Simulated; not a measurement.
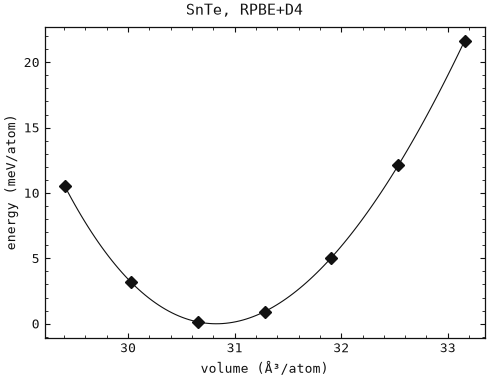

The plot gives the computed energy against volume for SnTe, space group Fm-3m (No. 225).

The given structure:
```cif
data_structure
_symmetry_space_group_name_H-M 'P 1'
_symmetry_Int_Tables_number 1
_cell_length_a 4.4560
_cell_length_b 4.4560
_cell_length_c 4.4560
_cell_angle_alpha 60.000
_cell_angle_beta 60.000
_cell_angle_gamma 60.000
_cell_volume 62.56
loop_
_atom_site_label
_atom_site_type_symbol
_atom_site_fract_x
_atom_site_fract_y
_atom_site_fract_z
_atom_site_occupancy
Te1 Te 0.50000 0.50000 0.50000 1
Sn1 Sn 0.00000 0.00000 0.00000 1
```

Method: plane-wave DFT, no spin polarisation; energies at scaled volumes of the given cell, shape and fractions fixed, counted from the fit's minimum, third-order Birch-Murnaghan fit. Level: RPBE with D4.

- k mesh: 7×7×7
- occupations: Fermi–Dirac
- smearing width: 0.05 eV
- potentials: built-in PAW
- wave cutoff: 420 eV
- density cutoff: 1680 eV

This calculation gives: equilibrium volume 30.83 Å³/atom and bulk modulus 46.3 GPa.

Now the level changes from RPBE with D4 to BLYP with D4. What happens?

The equilibrium volume rises from 30.83 to 32.59 Å³/atom (+5.7 %) and the bulk modulus falls from 46.3 to 39.0 GPa (−16 %).

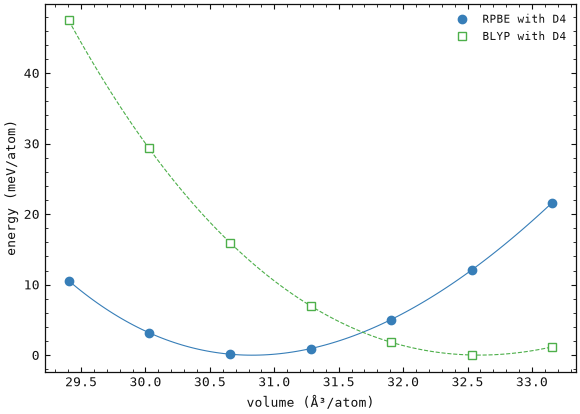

The two results together.

For both, limits of the calculation: the functional was run on potentials made for another functional.

V0 and the bulk modulus come from third-order Birch–Murnaghan fits.

Wall times with 2 atoms in the input: BLYP+D4 single point (7 runs), 0.98 to 1.3 s each; RPBE+D4 single point (7 runs), 1.1 to 1.8 s each; BLYP+D4 equation of state, 7.8 s; RPBE+D4 equation of state, 8.8 s. They ran on 2 threads of Intel Xeon Platinum 8259CL (Skylake/Cascade Lake) or Intel Xeon Platinum 8488C (Sapphire Rapids). The times give a sense of scale, and aren't a controlled comparison. The hosts were shared, and the program was a development build.
